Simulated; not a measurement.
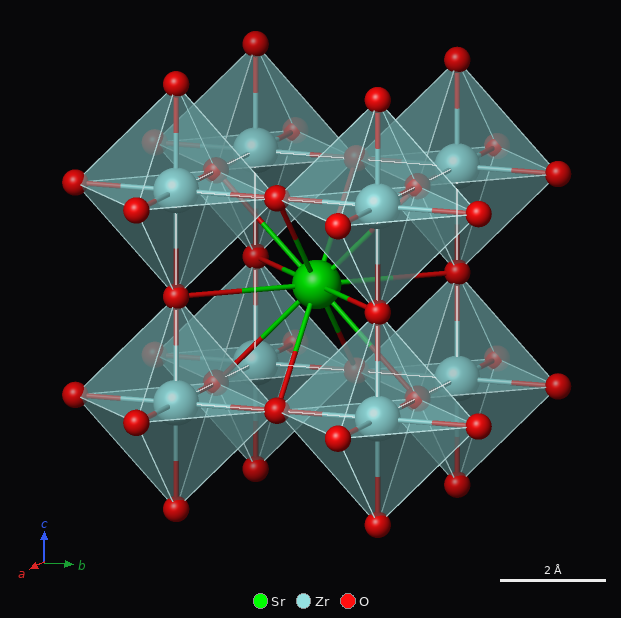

Polyhedral representation of a periodic structure, projected slightly off an axis. One conventional unit cell is outlined, and atoms on its boundary appear in each equivalent place. Some atoms of the next cells are drawn as well.

SrZrO$_{3}$, cubic perovskite, space group Pm-3m (No. 221), a = 4.148 Å, b = 4.148 Å, c = 4.148 Å, α = 90.00°, β = 90.00°, γ = 90.00°. Its origin is a structure listed in the Materials Project. Earlier steps of the study, as a rule a relaxation of our own, may have changed the cell and positions, so they can lie some per cent off the listed ones. It went into a calculation with the program.

This one geometry was computed with an electronic-structure code (DFT, plane waves, PAW) at five levels of theory: HSE06, PBE, PBE0, r2SCAN and PBE with spin-orbit coupling. It was relaxed beforehand with r2SCAN.

**Which level gives the highest pressure at this volume, and what does that say about its equilibrium volume?**

Highest: PBE (2.8 GPa) and PBE with spin-orbit coupling (2.8 GPa), which points to the largest equilibrium volume. Lowest, with the smallest volume: HSE06 (-1.3 GPa) and PBE0 (-1.3 GPa). Levels within 0.5 GPa of each other can't be told apart.

**How does the band gap change with the level of theory?**

PBE with spin-orbit coupling: a gap of 3.34 eV, indirect; PBE: a gap of 3.36 eV, indirect; r2SCAN: a gap of 3.90 eV, indirect; HSE06: a gap of 4.86 eV, indirect; PBE0: a gap of 5.62 eV, indirect.

**Collect the results in a table.**

| level | cutoff (eV) | k-mesh of the run's cell | gap (eV) | pressure (GPa) |
| --- | --- | --- | --- | --- |
| HSE06 | 420 | 4×4×4 | 4.86 | -1.3 |
| PBE | 420 | 6×6×6 | 3.36 | 2.8 |
| PBE0 | 420 | 4×4×4 | 5.62 | -1.3 |
| r2SCAN | 500 | 6×6×6 | 3.90 | 0.0 |
| PBE with spin-orbit coupling | 420 | 6×6×6 | 3.34 | 2.8 |

Gaps are taken on the k-mesh, the band path or extra points of each run.

Run times: 5 timed runs behind this (inputs of 5 atoms) took 1.2 to 18 s of wall time each (median 4.8 s), on 4 threads of Arm Neoverse V2. Among them: PBE band structure, 1.2 s; r2SCAN single point, 1.7 s; PBE0 single point, 17 s; HSE06 single point, 18 s. Launch command: `dft run input.yaml --threads 4 --pin off --max-ram 6451MiB --backend cpu --events-out ev --progress --plain --runs-dir out`. The times give a sense of scale, and aren't a controlled comparison. The hosts were shared, and the program was a development build.
